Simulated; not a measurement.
System: Au.

```cif
data_structure
_symmetry_space_group_name_H-M 'P 1'
_symmetry_Int_Tables_number 1
_cell_length_a 3.3145
_cell_length_b 3.3145
_cell_length_c 3.3145
_cell_angle_alpha 90.000
_cell_angle_beta 90.000
_cell_angle_gamma 90.000
_cell_volume 36.41
loop_
_atom_site_label
_atom_site_type_symbol
_atom_site_fract_x
_atom_site_fract_y
_atom_site_fract_z
_atom_site_occupancy
Au1 Au 0.00000 0.50000 0.19720 1
Au2 Au 0.50000 0.00000 0.80280 1
```

Space group P4/nmm; a cell that goes back to a database of computed crystals (as listed there, or changed since), not necessarily the ambient phase; not relaxed (largest force 1.4 eV/Å); computed pressure about −6 GPa in this cell.

These are results of DFT LDA, scalar-relativistic, plane waves, PAW, not measurements.

**Predict the valence pseudo-density and electron localisation function between the atoms.**

Au–Au (2.68 Å): the density is about 0.41 e/Å³ at the midpoint; the ELF is about 0.25 at the midpoint (no shared electron pair shows on this line).

**Does the calculation give a band gap?**

It is gapless in this calculation (a metal or semimetal).

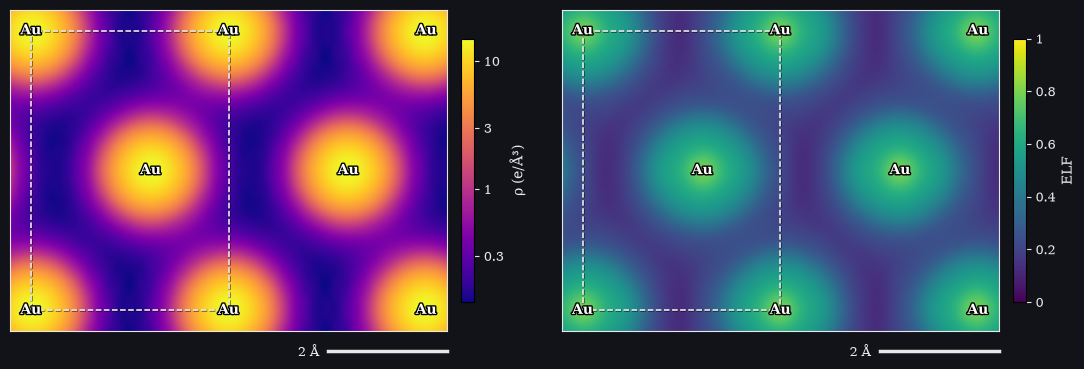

Computed valence pseudo-density and electron localisation function on the (11̄0) plane of the conventional cell, in this order. 

Core electrons are frozen (PAW), and the valence fields are smoothed inside the atomic spheres.

The LDA single point behind this (2 atoms in its input) took 7 s on 2 threads of Arm Neoverse V1, with a peak memory of 0.45 GiB. The command was `dft run input.yaml --threads 2 --pin off --max-ram 5120MiB --backend cpu --events-out ev --progress --plain --runs-dir out`. The host was shared, so the time is rough. The program was a development build.
